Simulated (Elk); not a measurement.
Consider PbO.

```
Pb O
1.0
     3.99000    0.00000    0.00000
     0.00000    3.99000    0.00000
     0.00000    0.00000    5.01000
Pb O
2 2
Direct
  0.50000 0.00000 0.76000
  0.00000 0.50000 0.24000
  0.50000 0.50000 0.00000
  0.00000 0.00000 0.00000
```

Space group P4/nmm.

All numbers below come from Kohn-Sham DFT of a periodic cell, PBE, APW+lo converged in Elk 11.2.3 (patched build).

Question: What will maps of the electron density show?

Answer: Pb–O (2.33 Å): ρ at the midpoint is about 0.45 e/Å³.

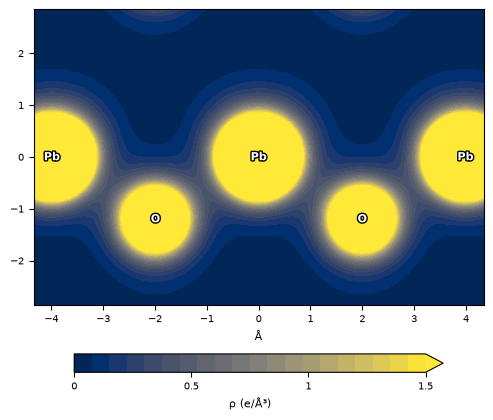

Computed electron density on the (100) plane of the conventional cell. 

Timing: the PBE single point behind this (4 atoms in its input) took 5.1 min on 4 threads of Intel Xeon 6975P-C (Granite Rapids). Launch command: `OMP_NUM_THREADS=4 elk`. The host was shared with other jobs.
